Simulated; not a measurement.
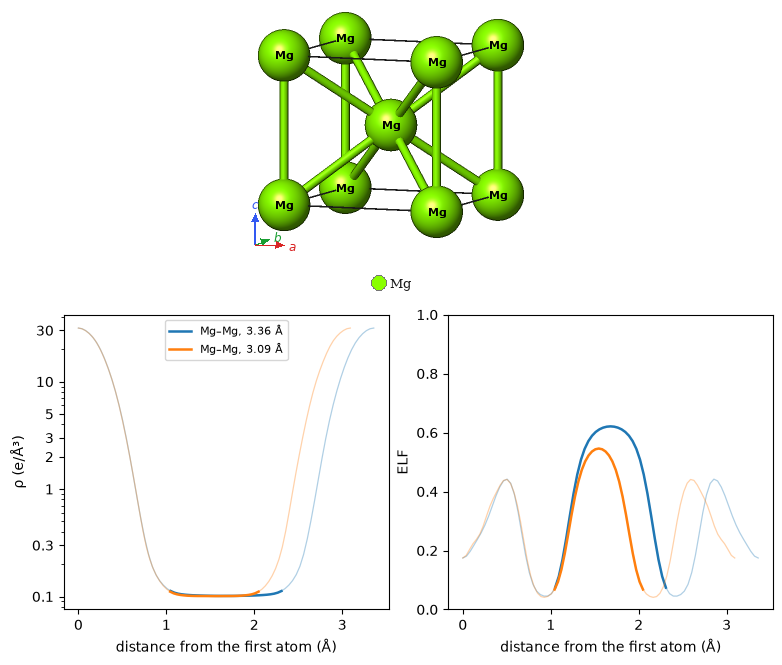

The picture shows: Mg. Valence pseudo-density and electron localisation function along straight lines between neighbouring atoms. Thin, pale parts lie inside the atomic spheres. The structure is drawn too.

Space group I4/mmm; a structure from a database of computed crystals, not necessarily the ambient phase.

All numbers below come from Kohn-Sham DFT of a periodic cell, r2SCAN, built-in PAW.

Core electrons are frozen (PAW), and the valence fields are smoothed inside the atomic spheres.

Question: Compare the contacts.

Answer: Mg–Mg (3.36 Å): ρ is about 0.1 e/Å³ halfway; the ELF peaks at about 0.60 between the atoms.
Mg–Mg (3.09 Å): the density is about 0.1 e/Å³ at the midpoint; the ELF reaches about 0.55 near the midpoint.

Timing: the r2SCAN band structure behind this took 1.3 s of wall time on 2 threads of Arm Neoverse V2, with a peak memory of 0.31 GiB. The host was shared, so the time is rough. The program was a development build.
